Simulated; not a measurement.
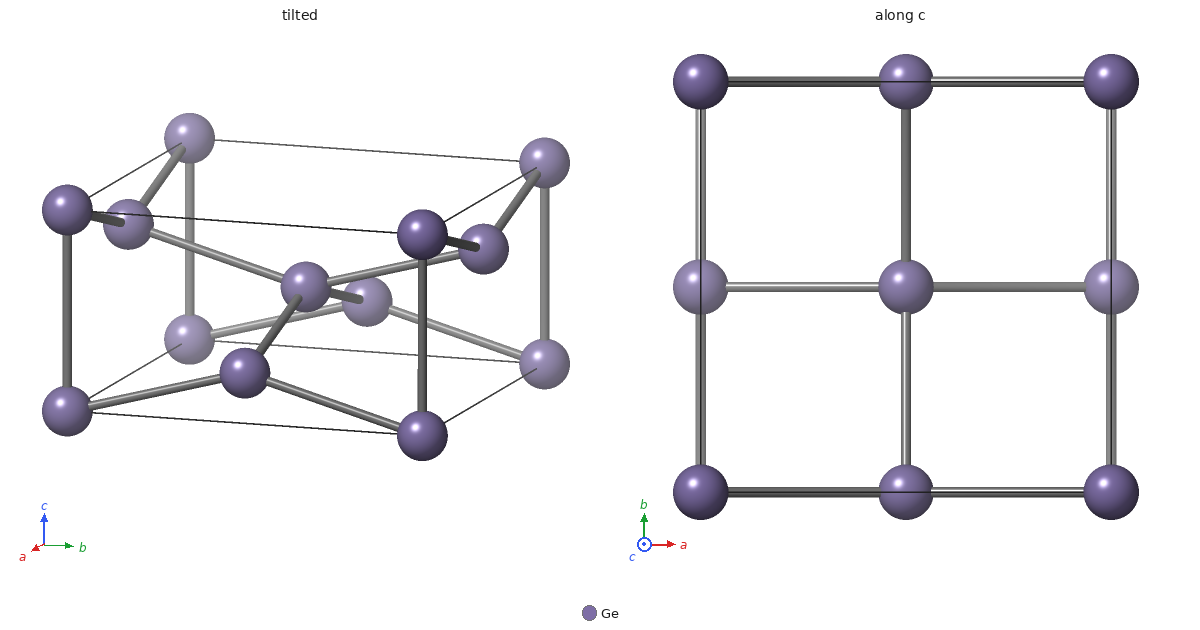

The image is a ball-and-stick drawing of a crystal, viewed slightly off an axis and along the c axis. The parallelepiped is the conventional unit cell.

Ge, β-tin type, space group I4_1/amd (No. 141), a = 5.207 Å, b = 5.207 Å, c = 2.846 Å, α = 90.00°, β = 90.00°, γ = 90.00°. The structure was taken from a structure listed in the Materials Project. Earlier steps of the study may have refined or changed the cell and positions. The program was used for an electronic-structure calculation on it.

This one geometry was computed with an electronic-structure code (DFT, plane waves, PAW) at four levels of theory: PBE, PBE with spin-orbit coupling, r2SCAN and PBEsol.

Q: Which level gives the highest pressure at this volume, and what does that say about its equilibrium volume?

A: Highest: PBE (0.0 GPa) and PBE with spin-orbit coupling (0.0 GPa), which points to the largest equilibrium volume. Lowest, with the smallest volume: PBEsol (-3.6 GPa). Levels within 0.5 GPa of each other can't be told apart.

Q: How does the band gap change with the level of theory?

A: All levels give a metal.

Q: Collect the results in a table.

A:
| level | cutoff (eV) | k-mesh of the run's cell | gap (eV) | pressure (GPa) |
| --- | --- | --- | --- | --- |
| PBE | 420 | 16×16×16 | metal | 0.0 |
| PBE with spin-orbit coupling | 420 | 16×16×16 | metal | 0.0 |
| r2SCAN | 500 | 16×16×16 | metal | -2.4 |
| PBEsol | 420 | 16×16×16 | metal | -3.6 |

Gaps are taken on the k-mesh, the band path or extra points of each run.

Wall times with 2 atoms in the input: PBEsol single point, 54 s; PBE single point, 55 s; r2SCAN single point, 91 s; PBE single point with spin-orbit coupling, 1.7 min. They ran on one thread of Arm Neoverse V1. Launch command: `dft run input.yaml --threads 1 --pin off --max-ram 2560MiB --backend cpu --events-out ev --progress --plain --runs-dir out`. The times give a sense of scale, and aren't a controlled comparison. The hosts were shared, and the program was a development build.
